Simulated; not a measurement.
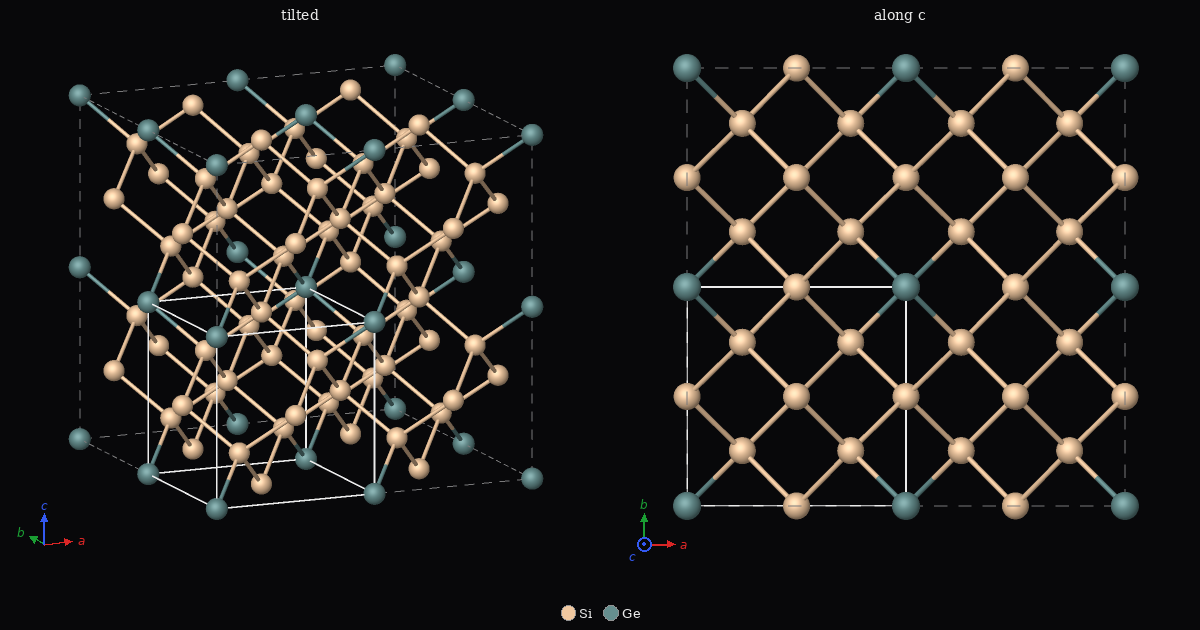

An orthographic ball-and-stick view of the structure, slightly off an axis and along the c axis. The structure is repeated 2×2×2 times; solid lines mark one conventional unit cell.

Si7Ge, space group P-42m (No. 111), a = 5.47 Å, b = 5.47 Å, c = 5.60 Å, α = 90.00°, β = 90.00°, γ = 90.00°.

Theory: DFT r2SCAN, scalar-relativistic, plane waves, PAW. Numerical settings: 500 eV cutoff, k-points about 0.19 Å⁻¹ apart, Gaussian smearing of 0.05 eV, no spin polarisation.

**What is the electronic character?**

A semiconductor at this level, with a gap of 0.56 eV on the k-mesh (the true edges may lie between mesh points, so the gap can be somewhat smaller).

**State the hydrostatic pressure.**

The computed pressure is -2.2 GPa (stretched: it would shrink). The stress isn't hydrostatic: its largest component is 3.9 GPa in size.

It derives from a structure listed in the Materials Project. The cell was then strained or its atoms displaced on purpose. An electronic-structure calculation with the program was run on it.

Run time: the r2SCAN single point behind this (8 atoms in its input) needed 11 s of wall time on 2 threads of virtual AMD Turin (Zen 5), with a peak memory of 0.76 GiB. The host was shared with other jobs. The program was a development build.
